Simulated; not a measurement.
Take the following structure.

```xyz
2
Lattice="3.1209 0.0000 0.0000 0.0000 3.1209 0.0000 0.0000 0.0000 3.1209" Properties=species:S:1:pos:R:3 pbc="T T T"
W     0.0000    0.0000    0.0000
W     1.5605    1.5605    1.5605
```

Interpret the file: composition, symmetry and coordination.

Answer. The element is tungsten. It is body-centred cubic, space group Im-3m (No. 229). Structure type: body-centred cubic (W type). The cell holds two atoms. W is linked to eight W in a cubic arrangement at 2.70 Å. Some metal-metal contacts may not be counted. The bonds build a three-dimensional framework.

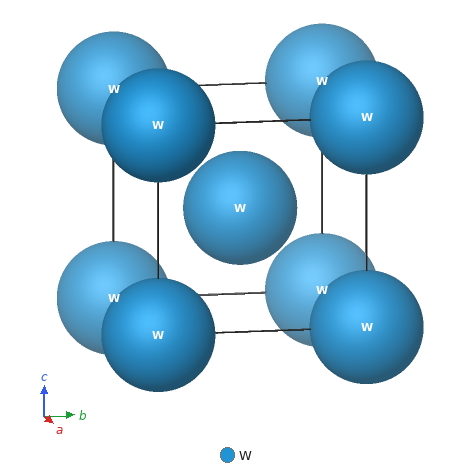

Drawn in the spheres-only manner and seen slightly off an axis. Thin lines show the conventional unit cell, with boundary atoms drawn in all their periodic places.

The model was built from a structure listed in the Materials Project. Earlier steps of the study may have refined or changed the cell and positions. The program was used for an electronic-structure calculation on it.

At this level of theory the cell isn't at rest (compressed, at 35 GPa), so its distances can differ from those at equilibrium, the more so the softer the solid.

Run time: the PBE single point behind this took 2 s of wall time on one thread (processor not recorded). Launch command: `dft run input.yaml --threads 1 --pin off --max-ram 1331MiB --backend cpu --events-out ev --progress --plain --runs-dir out`. The program was a development build.
